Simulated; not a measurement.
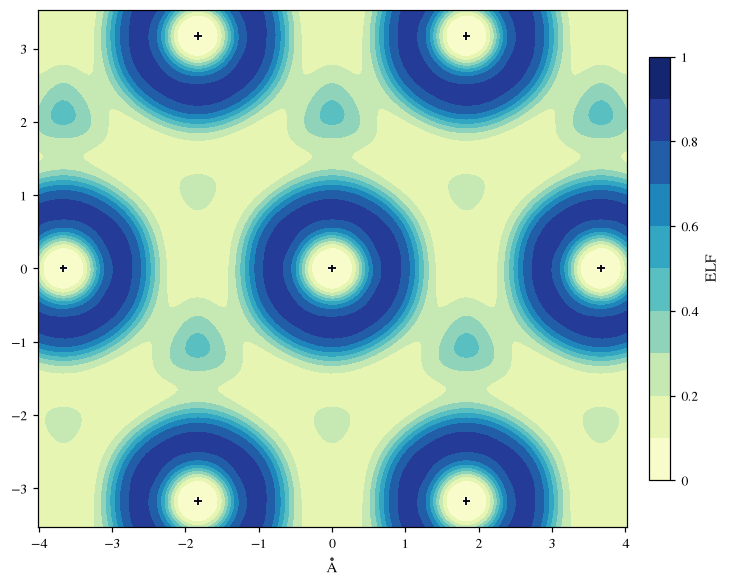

The ELF on a plane through atoms (crosses mark nuclei in the plane).

All numbers below come from an electronic-structure code, DFT PBEsol, scalar-relativistic, plane waves, PAW.

Candidates:
A. LaMg, a = 3.92 Å, b = 3.92 Å, c = 3.92 Å, α = 90.00°, β = 90.00°, γ = 90.00°. Space group Pm-3m; computed without spin polarisation.
B. La, a = 3.67 Å, b = 3.67 Å, c = 5.98 Å, α = 90.00°, β = 90.00°, γ = 120.00°. Space group P6₃/mmc.
C. LiCl, a = 5.06 Å, b = 5.06 Å, c = 5.06 Å, α = 90.00°, β = 90.00°, γ = 90.00°. Space group Fm-3m.

Which candidate gave the map?

Answer. Candidate B: La on the (001) plane of the conventional cell, which holds La. La–La (3.67 Å): the ELF is about 0.10 at the midpoint; no localised pair shows between them.

Timing: 3 timed runs behind this (PBEsol cell relaxation) took 2 to 35 s of wall time each, on one thread of Arm Neoverse V2 or Intel Xeon Platinum 8488C (Sapphire Rapids). Shared hosts; development build.
